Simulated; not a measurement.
# Geometry relaxation of GaP (part 1 of 3)

System: GaP (slab, 16 atoms in the cell).
Method: DFT PBE+D3(BJ), scalar-relativistic, plane waves, PAW, no spin polarisation.

The structure derives from an entry of the Crystallography Open Database. The input holds or restrains some coordinates. It belongs to a series of runs on one base structure; here: clean slab, lower half held.

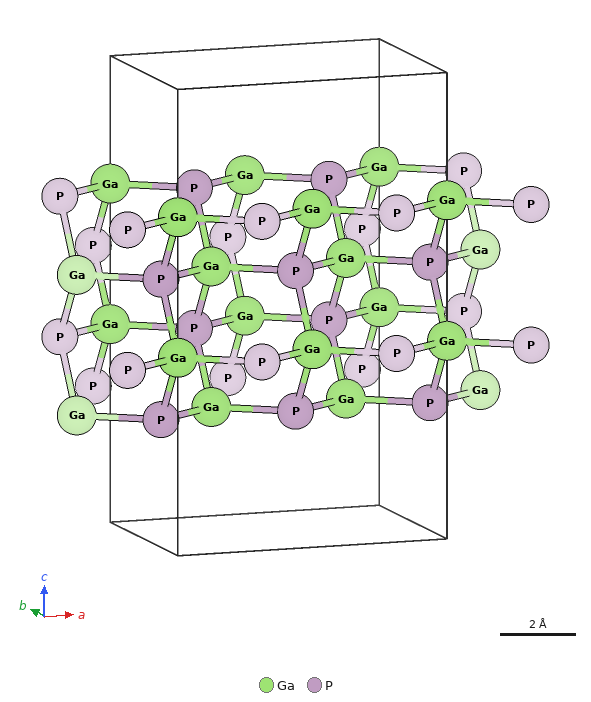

The structure as given in the input (ball-and-stick view of the cell of the calculation, with the vacuum cut short, seen slightly off an axis; neighbours outside the cell are drawn fainter). An atom can appear more than once, as a periodic image.

Input
```yaml
crystal:
  lattice:
    - [7.701573418, 0.0, 0.0]
    - [0.0, 5.4458347897, 0.0]
    - [0.0, 0.0, 22.7761800635]
  atoms:
    - { symbol: Ga, position: [0.25, 0.5, 0.3731969091] }
    - { symbol: Ga, position: [0.75, 0.5, 0.3731969091] }
    - { symbol: P, position: [0.5, 0.25, 0.3731969091] }
    - { symbol: P, position: [0.0, 0.25, 0.3731969091] }
    - { symbol: Ga, position: [0.5, 0.0, 0.457732303] }
    - { symbol: Ga, position: [0.0, 0.0, 0.457732303] }
    - { symbol: P, position: [0.75, 0.75, 0.457732303] }
    - { symbol: P, position: [0.25, 0.75, 0.457732303] }
    - { symbol: Ga, position: [0.75, 0.5, 0.542267697] }
    - { symbol: Ga, position: [0.25, 0.5, 0.542267697] }
    - { symbol: P, position: [0.0, 0.25, 0.542267697] }
    - { symbol: P, position: [0.5, 0.25, 0.542267697] }
    - { symbol: Ga, position: [0.0, 0.0, 0.6268030909] }
    - { symbol: Ga, position: [0.5, 0.0, 0.6268030909] }
    - { symbol: P, position: [0.25, 0.75, 0.6268030909] }
    - { symbol: P, position: [0.75, 0.75, 0.6268030909] }
basis:
  ecutwfc: 420
kpoints:
  mp_grid: { grid: [4, 5, 1] }
hamiltonian:
  xc: pbe
  dispersion: d3bj
scf:
  occupations: { method: gaussian, width: 0.05 }
output:
  forces: true
  eigenvalues: true
  write_density: true
  write_potential: true
  elf: true
  volumetric_format: npy
relax:
  adjacent_minimum: "off"
  f_tol: 0.03
  max_steps: 70
  constraints: [{ sites: [0, 1, 2, 3, 4, 5, 6, 7] }]
efield:
  axis: 3
  dipole_correction: true
  ramp_width: 0.04
```

Run on 4 threads of Arm Neoverse V1, 24 GiB of memory available, shared host.

Command:
```bash
dft run input.yaml --threads 4 --pin off --max-ram 10240MiB --backend cpu --events-out ev --progress --plain --runs-dir out
```

Output
```
Engine: dft, aarch64-unknown-linux-gnu
Pseudopotentials: kind: paw
Pseudopotential: Ga, paw, valence charge 13, recommended cutoff 420 eV (normal), Ga.paw
Pseudopotential: P, paw, valence charge 5, recommended cutoff 420 eV (normal), P.paw
Functional definition: PBE
  parameter kappa = 0.804
  parameter beta = 0.06672455060314922
  exchange = pbe_x(kappa = kappa, mu = beta*pi^2/3)
  correlation = pbe_c(beta = beta)
Crystal: 16 atoms, lattice volume = 955.267 Å³
Basis set: ecut = 420 eV, 18651 PW (Γ), exchange–correlation on 108×80×320 points (8 copies of the dense FFT grid, shifted against one another)
Bands: 88, of which v1, the nominal top of the filled ones, is band 72 counted from 1 (71 counted from 0)
Symmetry: 4 space group operations
k-points: 9 of 20 (time reversal used)
Non-local potential: Ga, projectors of the file, l = 0: 2, l = 1: 2, l = 2: 3, l = 3: 1
Non-local potential: P, projectors of the file, l = 0: 2, l = 1: 2, l = 2: 2
PAW form: soft (Blöchl's): semilocal exchange-correlation on the pseudo side does not see the compensation charge
PAW one-centre angular grid: Ga, 590 points (default); XC on 64 Gauss nodes
PAW one-centre angular grid: P, 110 points (default); XC on 64 Gauss nodes
Initial density: superposition of atomic densities (neutral atoms: chi_scale 0, normalization atom), corrected by the library's trained network
Initial wavefunctions: pseudopotential atomic-orbital guess
Functional: x = pbe(κ = 0.804, μ = 0.2195149727645171), c = pbe(β = 0.06672455060314922)
SCF iter   1: F=—  HF=-36313.604765 eV  |F-HF|=—  |Δ(HF+E_count)|=         —  Δρ=1.76e-3  dr2=6.38e-2  ethr=1.77e-3  p=0.000 e·Å  D=2.60e-14 V/Å  ΔV_dip=-0.00 eV  dr2_dipole=1.53e-7  V_vac-E_F(+/−)=4.53/4.53 eV  ⟨swp⟩=9.1  Hψ=3963  notcnv=0  defer=30
efield: sawtooth ramp at fractional position 0.9800 (placed from the atoms, in the widest stretch of the axis that holds none; the zero of the levels goes with the place), width 0.0400; the density the first Hamiltonian is built on has a dipole p = 0.000 e·Å; the dipole correction subtracts the counter field D = 2.60e-14 V/Å, which shifts the + side's vacuum level by -0.00 eV against the − side's; the planar-averaged density in the ramp window peaks in size at 1.4e-6 e/Å³
preconditioner: auto → Resta (q_TF=auto, 1.990 Å⁻¹)  ε∞=2.2  [insulator: Δε(μ)=0.777 eV  Ē_g=13.330 eV  σ=0.050 eV  W_gap=1.00  n_scr=124 (ndim 8)  ℏωp=14.4 eV  f_vac=0.594  D(μ)=0.00/eV (n_scr^D=0)  ε∞_Penn≈2.2  vacuum switching on, ρ_ref=1.3e-2 e/Å³]
SCF iter   2: F=—  HF=-36313.591653 eV  |F-HF|=—  |Δ(HF+E_count)|=   1.31e-2  Δρ=9.46e-4  dr2=1.88e-2  ethr=4.43e-5  p=-0.000 e·Å  D=-5.80e-5 V/Å  ΔV_dip=0.00 eV  dr2_dipole=2.82e-6  V_vac-E_F(+/−)=4.58/4.58 eV  ⟨swp⟩=2.8  Hψ=1652  notcnv=0  defer=107
SCF iter   3: F=—  HF=-36313.590046 eV  |F-HF|=—  |Δ(HF+E_count)|=   1.61e-3  Δρ=4.68e-4  dr2=2.67e-3  ethr=1.31e-5  p=0.001 e·Å  D=1.31e-4 V/Å  ΔV_dip=-0.00 eV  dr2_dipole=1.38e-5  V_vac-E_F(+/−)=4.53/4.53 eV  ⟨swp⟩=3.0  Hψ=1438  notcnv=0  defer=107
SCF iter   4: F=—  HF=-36313.591586 eV  |F-HF|=—  |Δ(HF+E_count)|=   1.54e-3  Δρ=2.06e-4  dr2=1.58e-3  ethr=1.86e-6  p=-0.004 e·Å  D=-7.46e-4 V/Å  ΔV_dip=0.02 eV  dr2_dipole=4.44e-4  V_vac-E_F(+/−)=4.54/4.52 eV  ⟨swp⟩=2.7  Hψ=1188  notcnv=0  defer=107
SCF iter   5: F=—  HF=-36313.591915 eV  |F-HF|=—  |Δ(HF+E_count)|=   3.29e-4  Δρ=1.40e-4  dr2=3.04e-3  ethr=1.09e-6  p=0.007 e·Å  D=1.31e-3 V/Å  ΔV_dip=-0.03 eV  dr2_dipole=1.36e-3  V_vac-E_F(+/−)=4.51/4.54 eV  ⟨swp⟩=2.0  Hψ=846  notcnv=0  defer=107
SCF iter   6: F=—  HF=-36313.591727 eV  |F-HF|=—  |Δ(HF+E_count)|=   1.88e-4  Δρ=6.74e-5  dr2=4.70e-4  ethr=1.09e-6  p=0.003 e·Å  D=5.01e-4 V/Å  ΔV_dip=-0.01 eV  dr2_dipole=1.99e-4  V_vac-E_F(+/−)=4.51/4.53 eV  ⟨swp⟩=2.0  Hψ=769  notcnv=0  defer=107
SCF iter   7: F=—  HF=-36313.591713 eV  |F-HF|=—  |Δ(HF+E_count)|=   1.42e-5  Δρ=2.84e-5  dr2=4.32e-5  ethr=3.26e-7  p=0.001 e·Å  D=1.46e-4 V/Å  ΔV_dip=-0.00 eV  dr2_dipole=1.71e-5  V_vac-E_F(+/−)=4.52/4.52 eV  ⟨swp⟩=1.7  Hψ=742  notcnv=0  defer=107
SCF iter   8: F=-36313.591715 eV  HF=-36313.591716 eV  |F-HF|=5.20e-7  |Δ(HF+E_count)|=   2.46e-6  Δρ=5.86e-6  dr2=8.50e-7  ethr=1.56e-8  p=0.000 e·Å  D=1.90e-5 V/Å  ΔV_dip=-0.00 eV  dr2_dipole=2.49e-7  V_vac-E_F(+/−)=4.52/4.52 eV  ⟨swp⟩=23.1  Hψ=9479  notcnv=0
SCF 1 converged in 8 iterations: F = -36313.591715 eV  dr2 = 8.50e-7
  greatest PAW one-centre occupation: 0.995 electrons in one spin orbital (limit 2), on the Ga atom at site 13 (counted from 0), in its partial waves of l = 2
relax step   1: F+E_penalty+E_count = -36313.59171514 eV  Δ(F+E_penalty+E_count) = +0.000e0 eV  max|allowed force component| = 1.304e0 eV/Å  Δτ_max = 0.0000 Å  (8 SCF iters, dr2 threshold 2.25e-5 eV, accepted)
Initial density: handed on by an earlier stage of this run
Initial wavefunctions: those handed on with the density
iter 1 solved again at ethr=6.94e-5 eV; its pass at ethr=3.10e-3 eV (dr2=9.99e-2 eV) is discarded
SCF iter   1: F=—  HF=-36314.403754 eV  |F-HF|=—  |Δ(HF+E_count)|=         —  Δρ=4.40e-3  dr2=1.00e-1  ethr=6.94e-5  p=0.000 e·Å  D=2.08e-5 V/Å  ΔV_dip=-0.00 eV  dr2_dipole=5.00e-4  V_vac-E_F(+/−)=4.47/4.47 eV  ⟨swp⟩=1.8  Hψ=2991  notcnv=0  defer=104
efield: sawtooth ramp at fractional position 0.9800 (handed on by an earlier solve), width 0.0400; the density the first Hamiltonian is built on has a dipole p = 0.000 e·Å; the dipole correction subtracts the counter field D = 2.08e-5 V/Å, which shifts the + side's vacuum level by -0.00 eV against the − side's; the planar-averaged density in the ramp window peaks in size at 4.5e-6 e/Å³
preconditioner: auto → Resta (q_TF=auto, 1.990 Å⁻¹)  ε∞=2.2  [insulator: Δε(μ)=0.922 eV  Ē_g=13.360 eV  σ=0.050 eV  W_gap=1.00  n_scr=124 (ndim 8)  ℏωp=14.4 eV  f_vac=0.597  D(μ)=0.00/eV (n_scr^D=0)  ε∞_Penn≈2.2  vacuum switching on, ρ_ref=1.3e-2 e/Å³]
SCF iter   2: F=—  HF=-36314.391612 eV  |F-HF|=—  |Δ(HF+E_count)|=   1.21e-2  Δρ=2.15e-3  dr2=4.19e-2  ethr=6.94e-5  p=0.014 e·Å  D=2.70e-3 V/Å  ΔV_dip=-0.06 eV  dr2_dipole=1.24e-2  V_vac-E_F(+/−)=4.48/4.54 eV  ⟨swp⟩=2.0  Hψ=930  notcnv=0  defer=104
SCF iter   3: F=—  HF=-36314.409982 eV  |F-HF|=—  |Δ(HF+E_count)|=   1.84e-2  Δρ=1.24e-3  dr2=2.09e-1  ethr=2.91e-5  p=-0.093 e·Å  D=-1.75e-2 V/Å  ΔV_dip=0.40 eV  dr2_dipole=9.22e-2  V_vac-E_F(+/−)=4.79/4.40 eV  ⟨swp⟩=2.6  Hψ=934  notcnv=0  defer=104
SCF iter   4: F=—  HF=-36314.389699 eV  |F-HF|=—  |Δ(HF+E_count)|=   2.03e-2  Δρ=3.33e-4  dr2=4.60e-3  ethr=2.91e-5  p=-0.016 e·Å  D=-3.02e-3 V/Å  ΔV_dip=0.07 eV  dr2_dipole=1.63e-3  V_vac-E_F(+/−)=4.59/4.53 eV  ⟨swp⟩=2.1  Hψ=1022  notcnv=0  defer=106
SCF iter   5: F=—  HF=-36314.389300 eV  |F-HF|=—  |Δ(HF+E_count)|=   3.99e-4  Δρ=9.93e-5  dr2=1.85e-4  ethr=3.19e-6  p=-0.026 e·Å  D=-4.98e-3 V/Å  ΔV_dip=0.11 eV  dr2_dipole=4.79e-6  V_vac-E_F(+/−)=4.63/4.52 eV  ⟨swp⟩=2.1  Hψ=951  notcnv=0  defer=106
SCF iter   6: F=-36314.389275 eV  HF=-36314.389315 eV  |F-HF|=3.98e-5  |Δ(HF+E_count)|=   1.54e-5  Δρ=5.36e-5  dr2=6.37e-5  ethr=6.94e-8  p=-0.027 e·Å  D=-5.08e-3 V/Å  ΔV_dip=0.12 eV  dr2_dipole=2.29e-6  V_vac-E_F(+/−)=4.63/4.51 eV  ⟨swp⟩=22.6  Hψ=9312  notcnv=0
SCF 2 converged in 6 iterations: F = -36314.389275 eV  dr2 = 6.37e-5
[... from here on the iterations of each SCF are left out, up to the last one ...]
relax step   2: F+E_penalty+E_count = -36314.38927550 eV  Δ(F+E_penalty+E_count) = -7.976e-1 eV  max|allowed force component| = 8.339e-1 eV/Å  Δτ_max = 0.1948 Å  (6 SCF iters, dr2 threshold 1.00e-4 eV, accepted)
efield: sawtooth ramp at fractional position 0.9800 (handed on by an earlier solve), width 0.0400; the density the first Hamiltonian is built on has a dipole p = -0.027 e·Å; the dipole correction subtracts the counter field D = -5.09e-3 V/Å, which shifts the + side's vacuum level by +0.12 eV against the − side's; the planar-averaged density in the ramp window peaks in size at 4.3e-6 e/Å³
preconditioner: auto → Resta (q_TF=auto, 1.990 Å⁻¹)  ε∞=2.2  [insulator: Δε(μ)=0.872 eV  Ē_g=13.373 eV  σ=0.050 eV  W_gap=1.00  n_scr=124 (ndim 8)  ℏωp=14.4 eV  f_vac=0.599  D(μ)=0.00/eV (n_scr^D=0)  ε∞_Penn≈2.2  vacuum switching on, ρ_ref=1.3e-2 e/Å³]
SCF 3 converged in 7 iterations: F = -36314.697017 eV  dr2 = 2.06e-6
relax step   3: F+E_penalty+E_count = -36314.69701661 eV  Δ(F+E_penalty+E_count) = -3.077e-1 eV  max|allowed force component| = 2.098e-1 eV/Å  Δτ_max = 0.1949 Å  (7 SCF iters, dr2 threshold 4.35e-5 eV, accepted)
efield: sawtooth ramp at fractional position 0.9800 (handed on by an earlier solve), width 0.0400; the density the first Hamiltonian is built on has a dipole p = -0.045 e·Å; the dipole correction subtracts the counter field D = -8.62e-3 V/Å, which shifts the + side's vacuum level by +0.20 eV against the − side's; the planar-averaged density in the ramp window peaks in size at 2.6e-6 e/Å³
preconditioner: auto → Resta (q_TF=auto, 1.990 Å⁻¹)  ε∞=2.2  [insulator: Δε(μ)=0.938 eV  Ē_g=13.386 eV  σ=0.050 eV  W_gap=1.00  n_scr=124 (ndim 8)  ℏωp=14.4 eV  f_vac=0.599  D(μ)=0.00/eV (n_scr^D=0)  ε∞_Penn≈2.2  vacuum switching on, ρ_ref=1.3e-2 e/Å³]
SCF 4 converged in 10 iterations: F = -36314.675630 eV  dr2 = 7.89e-9
relax step   4: F+E_penalty+E_count = -36314.67563001 eV  Δ(F+E_penalty+E_count) = +2.139e-2 eV  max|allowed force component| = 4.449e-1 eV/Å  Δτ_max = 0.1558 Å  (10 SCF iters, dr2 threshold 2.78e-6 eV, rejected (line search))
efield: sawtooth ramp at fractional position 0.9800 (handed on by an earlier solve), width 0.0400; the density the first Hamiltonian is built on has a dipole p = -0.015 e·Å; the dipole correction subtracts the counter field D = -2.80e-3 V/Å, which shifts the + side's vacuum level by +0.06 eV against the − side's; the planar-averaged density in the ramp window peaks in size at 5.0e-6 e/Å³
preconditioner: auto → Resta (q_TF=auto, 1.990 Å⁻¹)  ε∞=2.2  [insulator: Δε(μ)=0.908 eV  Ē_g=13.390 eV  σ=0.050 eV  W_gap=1.00  n_scr=124 (ndim 8)  ℏωp=14.4 eV  f_vac=0.599  D(μ)=0.00/eV (n_scr^D=0)  ε∞_Penn≈2.2  vacuum switching on, ρ_ref=1.3e-2 e/Å³]
SCF 5 converged in 9 iterations: F = -36314.731376 eV  dr2 = 3.59e-8
relax step   5: F+E_penalty+E_count = -36314.73137580 eV  Δ(F+E_penalty+E_count) = -3.436e-2 eV  max|allowed force component| = 4.231e-2 eV/Å  Δτ_max = 0.0772 Å  (9 SCF iters, accepted)
efield: sawtooth ramp at fractional position 0.9800 (handed on by an earlier solve), width 0.0400; the density the first Hamiltonian is built on has a dipole p = -0.040 e·Å; the dipole correction subtracts the counter field D = -7.55e-3 V/Å, which shifts the + side's vacuum level by +0.17 eV against the − side's; the planar-averaged density in the ramp window peaks in size at 5.0e-6 e/Å³
preconditioner: auto → Resta (q_TF=auto, 1.990 Å⁻¹)  ε∞=2.2  [insulator: Δε(μ)=0.899 eV  Ē_g=13.390 eV  σ=0.050 eV  W_gap=1.00  n_scr=124 (ndim 8)  ℏωp=14.4 eV  f_vac=0.600  D(μ)=0.00/eV (n_scr^D=0)  ε∞_Penn≈2.2  vacuum switching on, ρ_ref=1.3e-2 e/Å³]
SCF 6 converged in 8 iterations: F = -36314.734936 eV  dr2 = 1.80e-8
relax step   6: F+E_penalty+E_count = -36314.73493644 eV  Δ(F+E_penalty+E_count) = -3.561e-3 eV  max|allowed force component| = 3.250e-2 eV/Å  Δτ_max = 0.0423 Å  (8 SCF iters, accepted)
```
